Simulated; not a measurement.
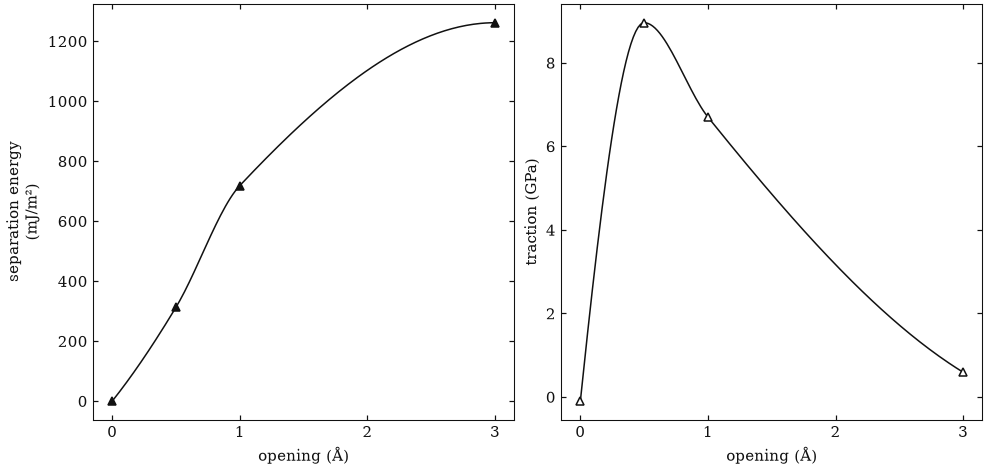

Plotted: separation energy and traction against opening for Ge, space group Fmmm (No. 69).

Starting cell:
```yaml
crystal:
  lattice:
    - [-2.59914, -2.86174, 0.00000]
    - [2.59914, -2.86174, 0.00000]
    - [0.00000, 0.00000, 10.10335]
  atoms:
    - { symbol: Ge, position: [0.00000, 0.00000, 0.67596] }
    - { symbol: Ge, position: [0.50000, 0.50000, 0.17596] }
    - { symbol: Ge, position: [0.00000, 0.00000, 0.10804] }
    - { symbol: Ge, position: [0.50000, 0.50000, 0.60804] }
    - { symbol: Ge, position: [0.22564, 0.22564, 0.39200] }
    - { symbol: Ge, position: [0.72564, 0.72564, 0.89200] }
    - { symbol: Ge, position: [0.77436, 0.77436, 0.39200] }
    - { symbol: Ge, position: [0.27436, 0.27436, 0.89200] }
```

Computed with an electronic-structure code: rigid opening of a crystal across a plane by lengthening cell vector c along the normal, one cut a cell, unrelaxed, by plane-wave density functional theory with PAW datasets, free energies less that of the undisturbed cell; scalar-relativistic. Level: r2SCAN, no spin polarisation.

wave cutoff 500 eV; k mesh 12×12×5; occupations Gaussian; smearing width 0.15 eV; k shift (0, 0, 0) (mesh steps); start relaxed; height of the cut 0 (fraction of cell vector c).

**Read off the course of the separation energy.**

It rises from 0.0 mJ/m² at opening 0.0 Å to 1261.6 mJ/m² at 3.0 Å.

**Read off the course of the traction.**

It goes from −0.10 GPa at opening 0.0 Å to 0.59 GPa at 3.0 Å, not monotonically, with a high of 8.96 GPa at 0.5 Å.

The computed values:

```
opening (Å)  separation energy (mJ/m²)  traction (GPa)
        0.0                        0.0           -0.10
        0.5                      313.3            8.96
        1.0                      718.7            6.70
        3.0                     1261.6            0.59
```

Run times: 4 of the runs behind this (r2SCAN single point; inputs of 8 atoms) took 66 s to 2 min of wall time each, on 2 threads of Intel Xeon Platinum 8375C (Ice Lake). Launch command: `dft run input.yaml --threads 2 --pin off --max-ram 5120MiB --backend cpu --events-out ev --progress --plain --runs-dir out`. The hosts were shared, so the times are rough. The program was a development build.
